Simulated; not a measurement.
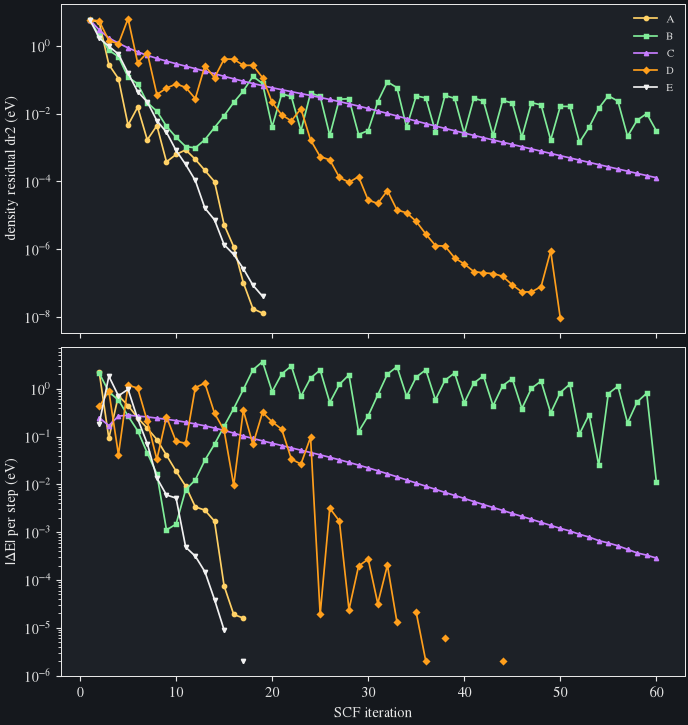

Convergence of one system under several settings.
V₂O₃ (R-3c, 10 atoms in the cell); DFT, PBE+U, PAW, plane waves, scalar-relativistic; cutoff 420 eV, 4×4×4 k-mesh, Gaussian smearing of 0.1 eV, collinear spins, U = 4 eV on V d.
Iteration limit: 60.

A: Broyden, beta 0.5, history 16, no preconditioner
B: linear mixing, beta 0.7, Kerker
C: linear mixing, beta 0.1, no preconditioner
D: Anderson, beta 0.02, history 8, no preconditioner
E: Broyden, beta 0.4, magnetisation mixing 2.0

Which runs converged, and in how many iterations?

Answer. Run A converged in 19 iterations. Run E converged in 19 iterations. Run D converged in 50 iterations. Run B stopped unconverged after 60 (irregular wandering). Run C stopped unconverged after 60 (slow but unfinished convergence).

The converged runs agree in energy within 1 meV per atom.

Run times: 5 timed runs behind this (inputs of 10 atoms; 2 unconverged or failed) lasted 9.2 to 32 s of wall time each (median 16 s), on 2 threads of Arm Neoverse V2. The hosts were shared, so the times are rough. The program was a development build.
